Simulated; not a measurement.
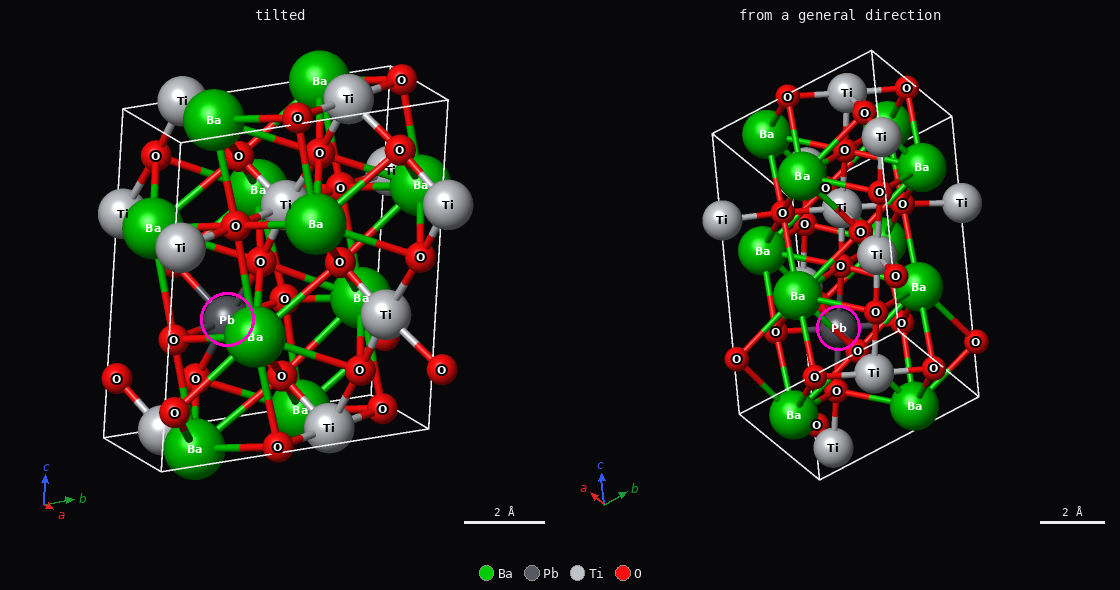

Structure drawing (ball-and-stick), viewed slightly off an axis and from a general direction. The supercell is outlined; an atom on or near a face, edge or corner is repeated at each equivalent position. The host is BaTiO3, in a cell of 30 sites, and the cell is neutral. A ring marks the defect's site.

Q: Spot the defect.

A: Lead on a titanium site (a substitutional impurity). It is bonded to six O in an octahedral arrangement at about 2.1 Å.

The atoms were relaxed in the host's cell with DFT PBEsol, scalar-relativistic, plane waves, PAW.

Time and hardware: the PBEsol relaxation behind this (30 atoms in its input) needed 31 s of wall time on 8 threads of Arm Neoverse V2, with a peak memory of 1.2 GiB. The machine was shared, and the program was a development build.
